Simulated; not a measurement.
The calculation's input:

```
crystal:
  lattice:
    - [2.9895895766, 0.0, 0.0]
    - [0.0, 5.1781210405, 0.0]
    - [0.0, 0.0, 5.4120841344]
  atoms:
    - { symbol: Ti, position: [0.5, 0.5, 0.0] }
    - { symbol: Ti, position: [0.0, 0.0, 0.0] }
    - { symbol: O, position: [1.0, 0.3333333333, 0.1782568158] }
    - { symbol: O, position: [0.5, 0.8333333333, 0.1782568158] }
    - { symbol: O, position: [0.5, 0.1666666667, 0.8217431842] }
    - { symbol: O, position: [1.0, 0.6666666667, 0.8217431842] }
basis:
  ecutwfc: 420
kpoints:
  mp_grid: { grid: [12, 6, 6] }
hamiltonian:
  xc: pbe
scf:
  occupations: { method: gaussian, width: 0.1 }
output:
  forces: true
  stress: true
  eigenvalues: true
  write_density: true
  write_potential: true
  elf: true
  volumetric_format: npy
relax:
  adjacent_minimum: "off"
  f_tol: 0.015
  max_steps: 60
  cell: { stress_tol: 0.15 }
```

Run with:

```sh
dft run input.yaml --threads 1 --pin off --max-ram 2560MiB --backend cpu --events-out ev --progress --plain --runs-dir out
```

The fields are those of the relaxed geometry.

Space group P-3m1; a cell that goes back to a database of computed crystals (as listed there, or changed since), not necessarily the ambient phase; computed without spin polarisation.

Computed with DFT PBE, scalar-relativistic, plane waves, PAW.

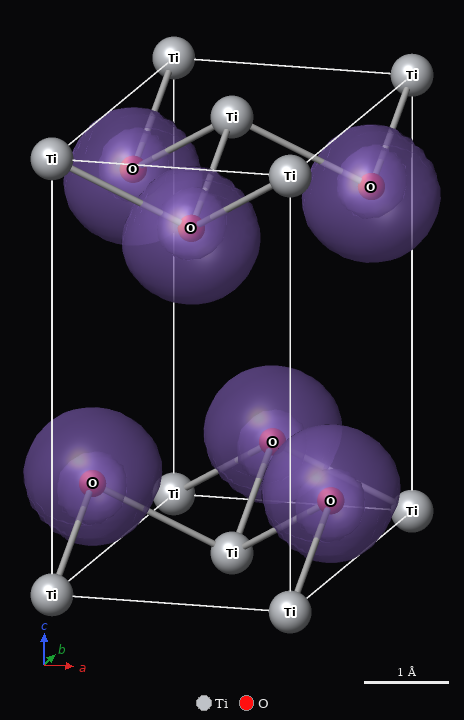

TiO$_{2}$. Isosurface of the ELF at 0.75 (purple), seen slightly off an axis. Only the valence region is drawn (cores and ρ < 0.01 e/Å³ removed). Sticks mark near contacts.

In a PAW calculation such maps are meaningful between the atoms, not at the nuclei.

Where are the electrons localised?

Answer. At this value the surface marks out four regions wrapped around O (the valence shell of each), counted in one cell of 6 atoms. Regions shared between cells count once.

Values along some short contacts:
Ti–O (1.98 Å): the ELF peaks at about 0.80 in the valence shell of O, 0.6 Å from its nucleus, and is about 0.20 at the midpoint; no localised pair shows between them.

Time and hardware: the PBE cell relaxation behind this (6 atoms in its input) took 36 s on one thread of Intel Xeon Platinum 8488C (Sapphire Rapids), with a peak memory of 0.6 GiB. The host was shared, and the program was a development build.
